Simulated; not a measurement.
A structure file:

```cif
data_structure
_symmetry_space_group_name_H-M 'P 1'
_symmetry_Int_Tables_number 1
_cell_length_a 4.5485
_cell_length_b 4.5485
_cell_length_c 4.5485
_cell_angle_alpha 90.000
_cell_angle_beta 90.000
_cell_angle_gamma 90.000
_cell_volume 94.10
loop_
_atom_site_label
_atom_site_type_symbol
_atom_site_fract_x
_atom_site_fract_y
_atom_site_fract_z
_atom_site_occupancy
Ga1 Ga 0.00000 0.00000 0.00000 1
N1 N 0.25000 0.25000 0.25000 1
Ga2 Ga 0.00000 0.50000 0.50000 1
N2 N 0.25000 0.75000 0.75000 1
Ga3 Ga 0.50000 0.00000 0.50000 1
N3 N 0.75000 0.25000 0.75000 1
Ga4 Ga 0.50000 0.50000 0.00000 1
N4 N 0.75000 0.75000 0.25000 1
```

Question: What does this file describe?

Answer: The formula is GaN. The lattice is face-centred cubic and the space group F-43m (No. 216). The structure is of the kind named zinc blende (sphalerite type). Counting shared atoms by their share gives 4 Ga, 4 N, or 8 atoms. The Ga atoms are each bonded to four N in a tetrahedral arrangement at 1.97 Å. Each N atom is coordinated by four Ga in a tetrahedral arrangement at 1.97 Å. The bonds build a three-dimensional framework.

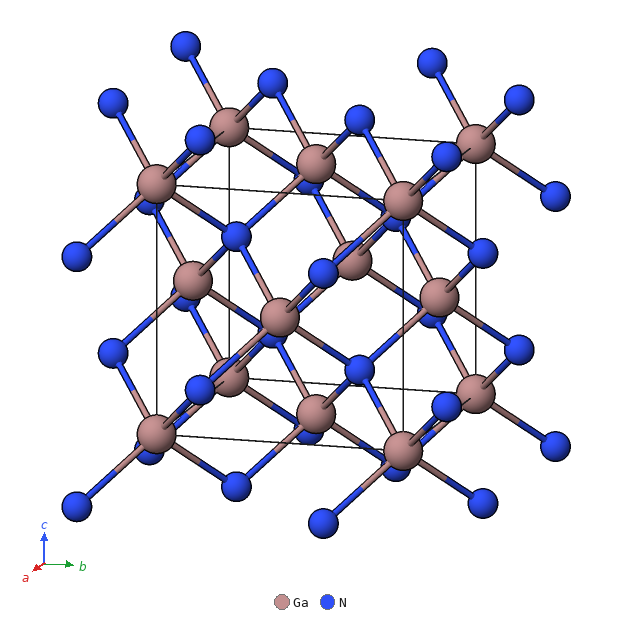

We look at a ball-and-stick model of the crystal slightly off an axis. The wireframe shows the conventional unit cell. The bonded neighbours beyond the faces are included. Colours: gallium pink, nitrogen blue.

Origin of the cell: a structure listed in the Materials Project. Earlier steps of the study may have refined or changed the cell and positions. A calculation with the program used it as input.
